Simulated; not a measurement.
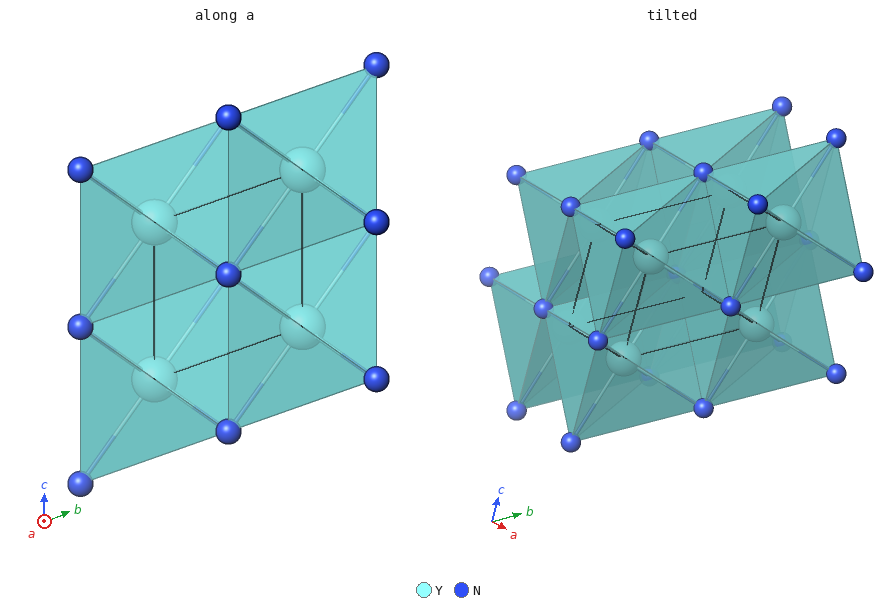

Crystal structure, polyhedral style, seen along the a axis and slightly off an axis. One simulation cell is outlined, and atoms on its boundary appear in each equivalent place. Some neighbours outside the box are added.

The input file of the run:
```yaml
crystal:
  lattice:
    - [0.0, 2.53604, 2.53604]
    - [2.53604, 0.0, 2.53604]
    - [2.53604, 2.53604, 0.0]
  atoms:
    - { symbol: "Y", position: [0.0, 0.0, 0.0] }
    - { symbol: "N", position: [0.5, 0.5, 0.5] }
basis:
  ecutwfc: 420
kpoints:
  mp_grid: { grid: [12, 12, 12] }
hamiltonian:
  xc: pbe
scf:
  occupations: { method: gaussian, width: 0.03 }
output:
  forces: true
  stress: true
  eigenvalues: true
  write_density: true
  write_potential: true
  elf: true
  volumetric_format: npy
```
Run as:
```sh
dft run input.yaml --threads 1 --pin off --max-ram 2560MiB --backend cpu --events-out ev --progress --plain --runs-dir out
```

The calculation used DFT PBE, scalar-relativistic, plane waves, PAW, with a 420 eV plane-wave basis, the zone sampled with 12×12×12 points, Gaussian smearing of 0.03 eV, no spin polarisation.

What is the band gap, if any?

Answer. A semiconductor at this level, with a gap of 0.36 eV on the k-mesh (the true edges may lie between mesh points, so the gap can be somewhat smaller).

What is the pressure at this volume?

Answer. The computed pressure is -12.9 GPa (stretched: it would shrink).

The model was built from a structure as deposited in the Crystallography Open Database. The cell was then strained or its atoms displaced on purpose. The program was used for an electronic-structure calculation on it.

At this level of theory the run's own cell isn't at rest (stretched, at -13 GPa), so its distances can differ from those at equilibrium, the more so the softer the solid.

The PBE single point behind this (2 atoms in its input) took 3 s (wall time) on one thread of Arm Neoverse V1, with a peak memory of 0.29 GiB. The host was shared with other jobs. The program was a development build.
